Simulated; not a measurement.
System: BAs, space group F-43m (No. 216).

The given structure:
```yaml
crystal:
  lattice:
    - [0.00000, 2.38850, 2.38850]
    - [2.38850, 0.00000, 2.38850]
    - [2.38850, 2.38850, 0.00000]
  atoms:
    - { symbol: B, position: [0.00000, 0.00000, 0.00000] }
    - { symbol: As, position: [0.75000, 0.75000, 0.75000] }
```

One of the inputs:
```
crystal:
  lattice:
    - [0.0, 2.3885, 2.3885]
    - [2.3885, 0.0, 2.3885]
    - [2.3885, 2.3885, 0.0]
  atoms:
    - { symbol: B, position: [0.0, 0.0, 0.0] }
    - { symbol: As, position: [0.75, 0.75, 0.75] }
kpoints:
  mp_grid: { grid: [15, 15, 15] }
  band_path:
    path:
      - [0.0, 0.0, 0.0]
      - [-0.5, -0.5, 0.0]
      - [-0.375, -0.375, 0.25]
      - [-0.375, 0.0, 0.375]
      - [0.0, 0.0, 0.0]
      - [0.0, 0.0, 0.5]
      - [-0.5, -0.25, 0.25]
      - [-0.5, -0.5, 0.0]
    npoints: 8
scf:
  occupations: { method: fermi_dirac, width: 0.03 }
hamiltonian:
  xc: lda
  pseudopotentials: { kind: all_electron, datasets: crystal }
output:
  forces: true
  stress: true
  eigenvalues: true
  efg: { contact_densities: true }
```

Command:
```bash
dft run input.yaml --threads 1 --pin off --max-ram 3072MiB --backend cpu --events-out ev --progress --plain --runs-dir out
```

How it was computed, with an electronic-structure code: periodic Kohn-Sham DFT of a crystal at fixed atoms, scaled to the stated factor times the given cell; pressure positive in compression. Level: LDA.

method all-electron PAW; relativity scalar; k mesh 15×15×15; occupations Fermi–Dirac; smearing width 0.03 eV; nucleus Gaussian.

V(given) is 13.63 Å³/atom.

What does the calculation give for the pressure against V/V(given)? The V/V(given) takes the values 0.94, 0.96, 0.98, 0.99, 1.00, 1.01, 1.02, 1.04, 1.06.

The pressure falls from 5.3 GPa at V/V(given) 0.94 to −10.7 GPa at 1.06, and changes sign near 0.97. The volume at zero pressure from a fit of the pressures is 13.2 Å³/atom. The bulk modulus from that fit is 147 GPa.

| V/V(given) | pressure (GPa) |
| --- | --- |
| 0.94 | 5.3 |
| 0.96 | 1.9 |
| 0.98 | −1.2 |
| 0.99 | −2.6 |
| 1.00 | −3.9 |
| 1.01 | −5.2 |
| 1.02 | −6.4 |
| 1.04 | −8.6 |
| 1.06 | −10.7 |

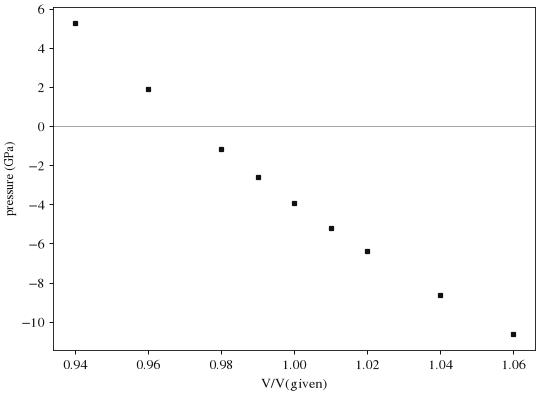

Time and hardware: 9 timed runs behind this (inputs of 2 atoms) needed 4.6 to 7.6 s of wall time each (median 5.6 s), on one thread of Intel Xeon 6975P-C (Granite Rapids). The hosts were shared with other jobs. The program was a development build.
